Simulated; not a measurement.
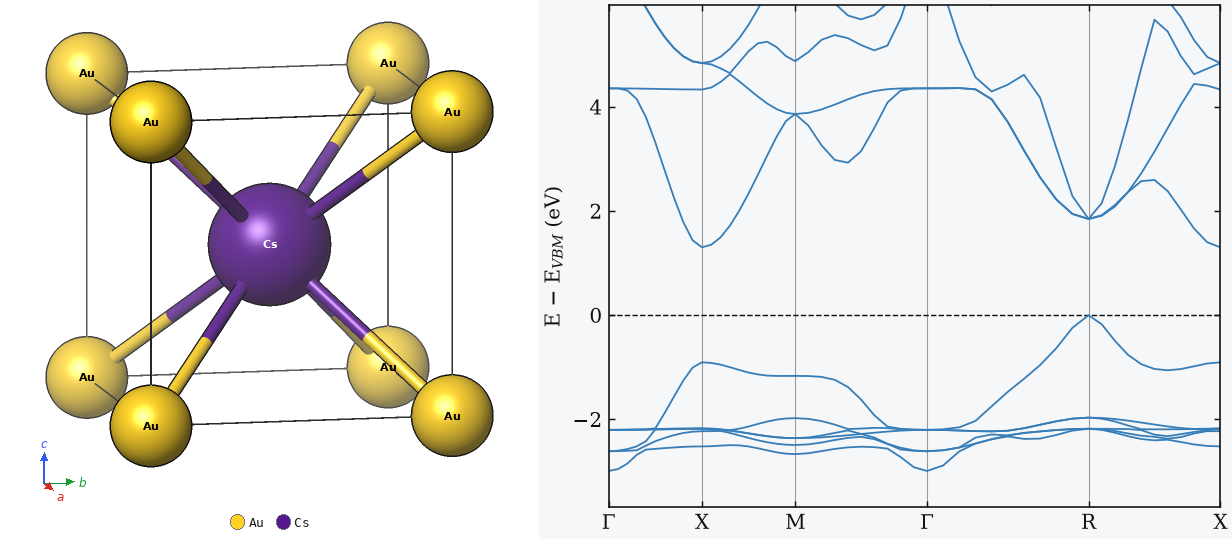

What does this figure show?

Band structure of CsCl-type CsAu, space group Pm-3m, 2 atoms in the cell (cubic a = 4.258 Å), beside the structure. Level of theory: r2SCAN, all-electron LAPW, no spin polarisation, no spin-orbit coupling, 6×6×6 k mesh, Fermi-Dirac smearing of 0.05 eV. Energies are counted from the top of the valence band.

The material is gapped. The gap along this path is 1.31 eV and indirect, from the valence-band top at R to the conduction-band bottom at X; the smallest direct gap is 1.85 eV, at R. The top valence level at R is a single band, not degenerate (spin aside). The top valence band spans 2.2 eV and the lowest conduction band 3.1 eV. The direct gaps are 2.21 eV at X, 5.03 eV at M and 6.56 eV at Γ.

Spin-orbit coupling is left out, which matters for Au and Cs. LDA, GGA and most meta-GGA functionals understate gaps.

Timing: the r2SCAN band structure behind this (2 atoms in its input) took 15 s of wall time on one thread of Arm Neoverse V1, with a peak memory of 0.34 GiB. The host was shared with other jobs. The program was a development build.
